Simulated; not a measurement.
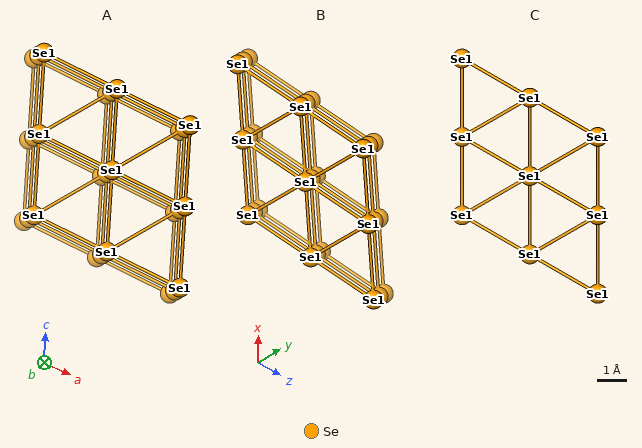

Energy scan for crystalline Se (Im-3m), in which the cell is strained along y alone, with the atoms kept at their fractional coordinates. x, y and z are the Cartesian axes of the input. A ball-and-stick model of the cell of the calculation, repeated 2 × 2 × 2 with one cell outlined, seen along the b axis.

Theory: DFT PBE+D3(BJ), scalar-relativistic, plane waves, PAW. Settings: plane-wave cutoff 420 eV; k-point mesh 20 × 20 × 20; occupations gaussian; smearing width 0.15 eV; no spin polarisation. Energies (free energies at the smearing named) are counted from the cell as listed in its source, which wasn't relaxed.

**Order these geometries by energy, lowest first.**

Lowest first: C (the strain 0.00, 0.0 meV/atom), A (the strain 0.15, 153.8 meV/atom), B (the strain −0.15, 199.6 meV/atom). Over the whole scan: of the computed points the lowest is at the strain 0.00, 0.0 meV/atom. The end points stand at 199.6 meV/atom (−0.15) and 153.8 meV/atom (0.15). The unrelaxed reference is under a pressure of −1.2 GPa, which tilts the curve. The distortion takes the space group from Im-3m to I4/mmm. At the strain −0.15 the cell of the drawing goes a 2.950 → 2.811 Å, b 2.950 → 2.811 Å, c 2.950 → 2.811 Å, α 109.5° → 105.4°, β 109.5° → 118.0°, γ 109.5° → 105.4°.

Timing: 8 of the runs behind this (PBE+D3(BJ) single point) needed 2.5 to 6.8 s of wall time each (median 5.7 s), on one thread (processor not recorded). Launch command: `dft run input.yaml --threads 1 --pin off --max-ram 1228MiB --backend cpu --events-out ev --progress --plain --runs-dir out`. The program was a development build.
